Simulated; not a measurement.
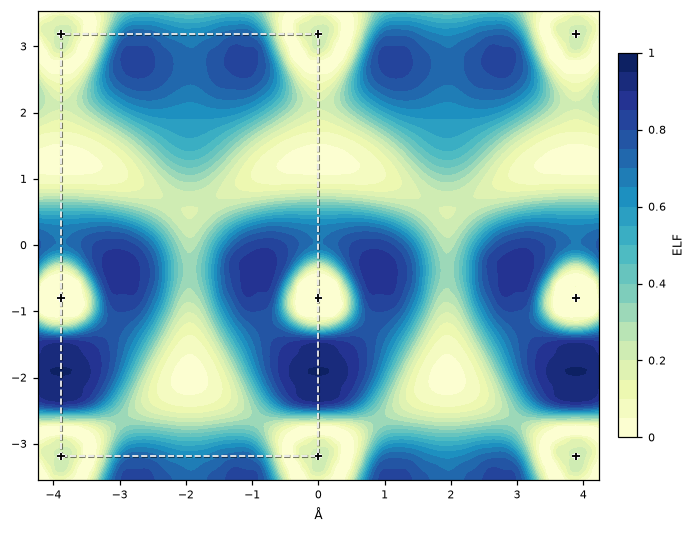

The ELF on a plane through atoms (crosses mark nuclei in the plane).

Computed with an electronic-structure code, DFT PBE, scalar-relativistic, plane waves, PAW.

Candidates:
A. CoSi2, a = 5.36 Å, b = 5.36 Å, c = 5.36 Å, α = 90.00°, β = 90.00°, γ = 90.00°. Space group Fm-3m; computed without spin polarisation.
B. AlP, a = 3.89 Å, b = 3.89 Å, c = 6.38 Å, α = 90.00°, β = 90.00°, γ = 120.00°. Space group P6₃mc; a cell that goes back to a database of computed crystals (as listed there, or changed since), not necessarily the ambient phase.

Which system is this?

Answer. Candidate B: AlP on the (100) plane of the conventional cell, which holds Al and P. Al–P (2.39 Å): the ELF peaks at about 0.95 between the atoms (a shared electron pair).

Cost: of two timed runs behind this (PBE cell relaxation), the shorter took 10 s of wall time and the longer 20 s, on 1 to 2 threads of Arm Neoverse V1 or Intel Xeon Platinum 8488C (Sapphire Rapids). Shared hosts; development build.
